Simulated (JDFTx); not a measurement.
# A series of single points on MgSc

System: MgSc (2 atoms in the cell).
Method: Kohn-Sham DFT of a periodic cell, PBE, PseudoDojo-SR-PBE-0.5-standard, no spin polarisation (JDFTx 1.7.0 (patched build)).

The 7 runs differ only in the geometry, by an even scaling of the cell at fixed fractional positions. The structure derives from a Materials Project entry.

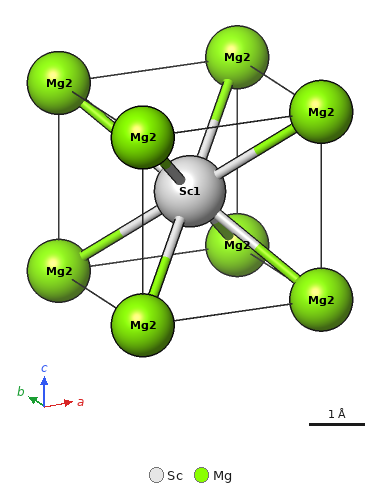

Figure 1. The structure of run 4 (ball-and-stick view of the cell of the calculation, seen at an oblique angle; atoms are numbered from 1 in the order of the input).

### Input of run 4
```
lattice \
    6.7963078642     0.0000000000     0.0000000000 \
    0.0000000000     6.7963078642     0.0000000000 \
    0.0000000000     0.0000000000     6.7963078642
coords-type Lattice
ion Sc     0.5000000000     0.5000000000     0.5000000000 1
ion Mg     0.0000000000     0.0000000000     0.0000000000 1

ion-species pseudo/Sc.upf
ion-species pseudo/Mg.upf
elec-cutoff 42 336
elec-ex-corr gga-PBE
kpoint-folding 7 7 7
elec-smearing Fermi 0.0018374661
elec-n-bands 17
electronic-SCF nIterations 100 energyDiffThreshold 1e-09
electronic-minimize nIterations 30 energyDiffThreshold 1e-7
forces-output-coords Cartesian

dump-name run.$VAR
dump End Ecomponents EigStats BandEigs Kpoints Forces Stress
```

Command:
```bash
jdftx -c 1 -i MgSc.in -o MgSc.out
```

Run 3 differs from it as follows:
```diff
-    6.7963078642     0.0000000000     0.0000000000 \
-    0.0000000000     6.7963078642     0.0000000000 \
-    0.0000000000     0.0000000000     6.7963078642
+    6.7506936854     0.0000000000     0.0000000000 \
+    0.0000000000     6.7506936854     0.0000000000 \
+    0.0000000000     0.0000000000     6.7506936854
```

### Results, with one run withheld

```csv
run,volume per atom (Å³),"free energy per atom, from the lowest run given (meV)",pressure (GPa)
1,21.864,14.57,3.46
2,22.329,6.32,2.20
3,22.794,?,?
4,23.259,0.00,0.02
5,23.724,1.29,−0.93
6,24.189,5.20,−1.79
7,24.655,11.50,−2.56
```

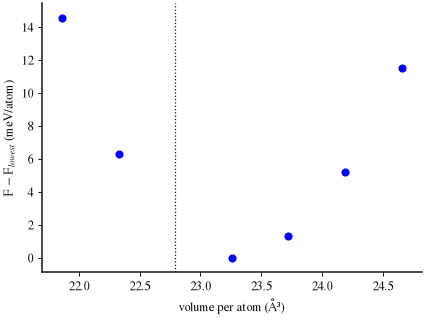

Figure 2. Free energy per atom of the runs given; the dotted line marks run 3.

Estimate the energy of run 3 from the others.

A cubic polynomial in V^(−2/3) (the Birch–Murnaghan form), fitted to the 6 runs given, misses them by at most 0.01 meV per atom. With x = V^(−2/3) − 0.12258 Å⁻², it reads F = −0.002083 − 99.947 x + 5.3672e+05 x² − 3.2727e+05 x³ (meV per atom). At run 3 it gives 1.57 meV per atom, and the run itself gives 1.57. The slope of the fit gives a pressure −dF/dV of 1.07 GPa there, and the run prints 1.06 GPa. The fit has its minimum at 23.274 Å³ per atom, where V d²F/dV² gives 49.4 GPa: the bulk modulus at this level, since symmetry fixes the shape and the positions.

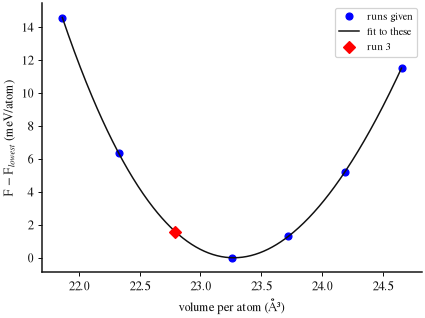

Figure 3. The fit and the withheld run.

### Some lines of the output (run 3)
```
[...]
unit cell volume = 307.642
     Etot =     -106.1736140551786036
        F =     -106.1742399115177875
	HOMO-LUMO gap: +0.003699
	Optical gap  : +0.025161 at state 9 ( [ +0.000000 +0.428571 +0.428571 ] spin 0 )
```

Run times: 7 timed runs behind this (PBE equation of state; inputs of 2 atoms) needed 43 s to 2.1 min of wall time each (median 44 s), on one thread of Arm Neoverse V2. The hosts were shared with other jobs.
